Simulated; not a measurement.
InAs, space group P6_3mc (No. 186), a = 4.295 Å, b = 4.295 Å, c = 7.058 Å, α = 90.00°, β = 90.00°, γ = 120.00°

```
site  Wyckoff       x       y       z
  In       2b  0.6667  0.3333  0.5006
  As       2b  0.6667  0.3333  0.8749
```

Source: the geometry relaxed with the program, DFT PBEsol, scalar-relativistic, plane waves, PAW.

Question: Describe the coordination of In.

Answer: InAs4: an essentially ideal tetrahedron (coordination number 4, S = 0.00; next best see-saw, S = 9.7). Bonds: 3 × In–As 2.63 Å and 1 × In–As 2.64 Å. The next neighbour, not counted, lies at 4.29 Å.

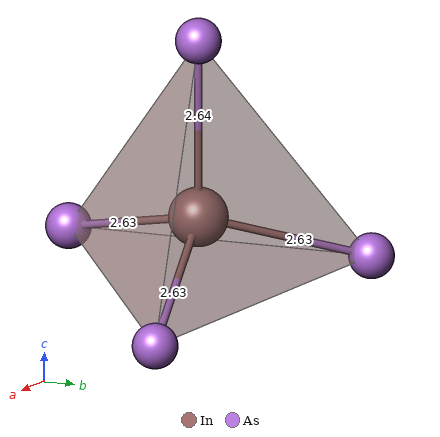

The polyhedron about In. Continuous shape measures are computed against ideal polyhedra (0 is ideal; above about 3 the distortion is strong).

Run time: a run of the PBEsol cell relaxation behind this (4 atoms in its input) took 1.7 min on one thread of AMD EPYC 7R43 (Zen 3), with a peak memory of 0.56 GiB. The host was shared, so the time is rough. The program was a development build.
